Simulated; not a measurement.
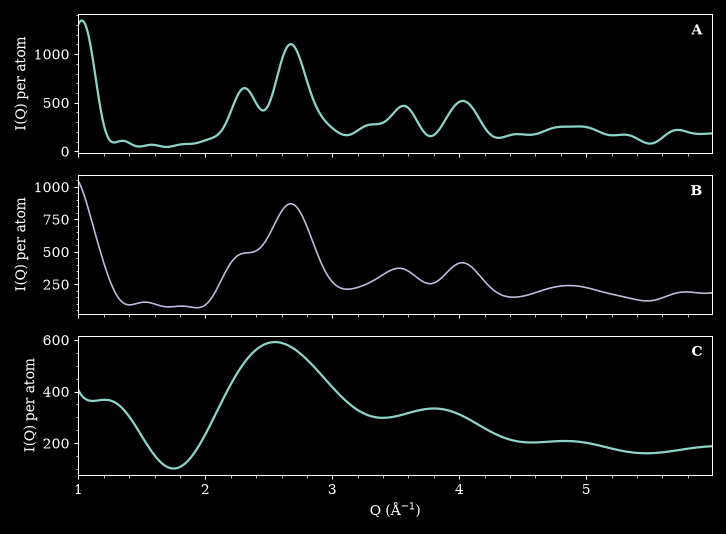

X-ray scattering of spheres cut from the crystal structure of MoS2 (R-3m, a = 3.171 Å, b = 3.171 Å, c = 18.345 Å, α = 90.00°, β = 90.00°, γ = 120.00°), calculated atom by atom with the Debye equation (B = 0.5 Å², no relaxation of the surface). Structure used: the input geometry of an electronic-structure calculation (not necessarily at equilibrium).

**The spheres are 10, 20 and 28 Å across. Which curve is which?**

curve A: 28 Å (629 atoms); curve B: 20 Å (237 atoms); curve C: 10 Å (21 atoms). Peak widths go roughly as 2π/D, so the largest sphere has the sharpest peaks.

**Index the main peaks of the largest sphere.**

Q ≈ 2.31 Å⁻¹: 101; Q ≈ 2.67 Å⁻¹: 104; Q ≈ 3.56 Å⁻¹: 018; Q ≈ 4.03 Å⁻¹: 110 + 113 + 0 0 12.

Run time: the run behind this (6 atoms in its input) took 33 s of wall time on 2 threads (processor not recorded). The program was a development build.
